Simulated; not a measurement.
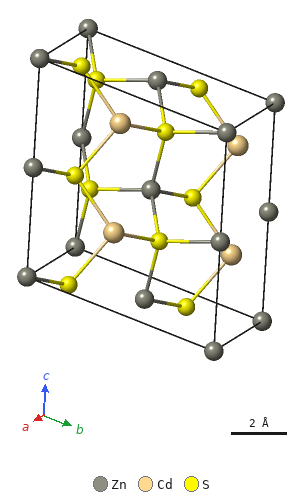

Starting frame of a dynamics run of a 16-atom cell of ZnCdS$_{2}$ (set up in P3m1). Style: ball-and-stick. Shown: the simulation cell, slightly off an axis. Bonds to atoms that aren't drawn are left out.

All numbers below come from DFT PBE, scalar-relativistic, plane waves, PAW.

Input file:
```yaml
crystal:
  lattice:
    - [2.0186820046, 3.4964597964, -6.6745135446]
    - [2.0186820046, 3.4964597964, 6.6745135446]
    - [4.0373640093, -6.9929195926, 0.0]
  atoms:
    - { symbol: Zn, position: [0.000118, 0.999882, 0.5] }
    - { symbol: Zn, position: [0.000118, 0.999882, 0.0] }
    - { symbol: Zn, position: [0.500118, 0.499882, 0.5] }
    - { symbol: Zn, position: [0.500118, 0.499882, 0.0] }
    - { symbol: Cd, position: [0.9138541667, 0.4194791667, 0.3333333333] }
    - { symbol: Cd, position: [0.9138541667, 0.4194791667, 0.8333333333] }
    - { symbol: Cd, position: [0.4138541667, 0.9194791667, 0.3333333333] }
    - { symbol: Cd, position: [0.4138541667, 0.9194791667, 0.8333333333] }
    - { symbol: S, position: [0.7206601667, 0.6126731667, 0.3333333333] }
    - { symbol: S, position: [0.7206601667, 0.6126731667, 0.8333333333] }
    - { symbol: S, position: [0.2206601667, 0.1126731667, 0.3333333333] }
    - { symbol: S, position: [0.2206601667, 0.1126731667, 0.8333333333] }
    - { symbol: S, position: [0.322701, 0.677299, 0.5] }
    - { symbol: S, position: [0.322701, 0.677299, 0.0] }
    - { symbol: S, position: [0.822701, 0.177299, 0.5] }
    - { symbol: S, position: [0.822701, 0.177299, 0.0] }
basis:
  ecutwfc: 420
kpoints:
  mp_grid: { grid: [2, 2, 2], shift: [0.5, 0.5, 0.5] }
hamiltonian:
  xc: pbe
scf:
  occupations: { method: fermi_dirac, width: 0.0689 }
  lower_state_search: "off"
  convergence: { dr2_threshold: 1.0e-07 }
output:
  forces: true
  stress: true
md:
  timestep: 6.0
  n_steps: 24
  ensemble: nvt_langevin
  temperature: 800.0
  initial_velocities: maxwell_boltzmann
  seed: 69221
  friction: 0.02
```

Run as
```bash
dft run input.yaml --threads 4 --pin off --max-ram 5120MiB --backend cpu --events-out ev --progress --plain --runs-dir out
```

What does the trajectory do?

Answer. The mean temperature in the second half is 623 K (standard deviation 104 K). The potential energy still changes at the end, so equilibrium isn't shown. The potential energy in the second half lies on average 77.7 meV per atom above the first frame. The mean pressure there is 0.0 GPa. Root-mean-square distances from the starting positions over the second half, with the common drift of all atoms taken out: Zn 0.26 Å, Cd 0.25 Å, S 0.22 Å. The run lasts only 144 fs, too short to tell vibration from diffusion. The time step of 6 fs is long for the fastest vibrations here (lightest element sulfur).

Along the run (each row but the first and the last is the mean over the interval that it begins):

```
time (fs)  potential energy (meV/atom)  T (K)  p (GPa)
      0.0                          0.0    750     -0.9
     18.0                         40.9    479     -0.4
     36.0                         67.1    445     -0.1
     54.0                         65.1    529     -0.1
     72.0                         60.9    496     -0.3
     90.0                         68.3    580     -0.3
    108.0                         78.1    695     -0.1
    126.0                         95.8    682      0.3
    144.0                        100.4    734      0.4
```

The paths of the atoms, magnified 2 times:

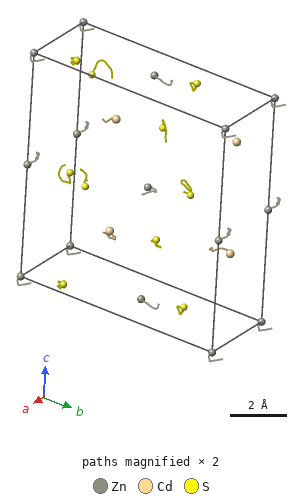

The PBE dynamics run behind this (16 atoms in its input) took 3.6 min on 4 threads of Arm Neoverse N1. The host was shared, so the time is rough. The program was a development build.
